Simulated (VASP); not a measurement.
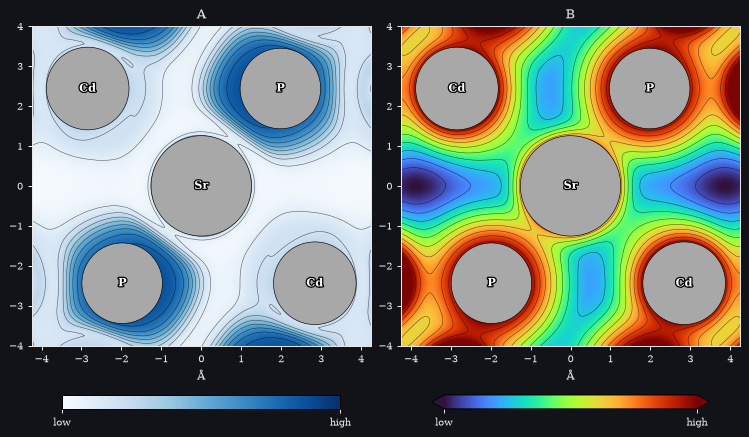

SrCd2P2: 2 fields on the (110) plane of the conventional cell, with unlabelled colour scales. Grey discs cover the atomic cores.

Space group P-3m1; a cell that goes back to a database of computed crystals (as listed there, or changed since), not necessarily the ambient phase; computed pressure about −3 GPa in this cell.

The calculation used Kohn-Sham DFT of a periodic cell, LDA, VASP PAW LDA potentials, recommended (VASP 6.6.1).

**The panels show electron localisation function and valence pseudo-density in some order. Assign them.**

Panel A: electron localisation function. Panel B: valence pseudo-density. From the grid: Sr–P (3.14 Å): ρ is about 0.14 e/Å³ halfway; the ELF peaks at about 0.85 in the valence shell of P, 0.9 Å from its nucleus, and drops to about 0.10 between the two atoms: no localised pair shows between them.

The LDA single point behind this (5 atoms in its input) took 2.8 min of wall time on one MPI rank of Intel Xeon 6975P-C (Granite Rapids). Command: `mpirun -np 1 vasp_std > vasp.out`. The host was shared with other jobs, which can slow a run.
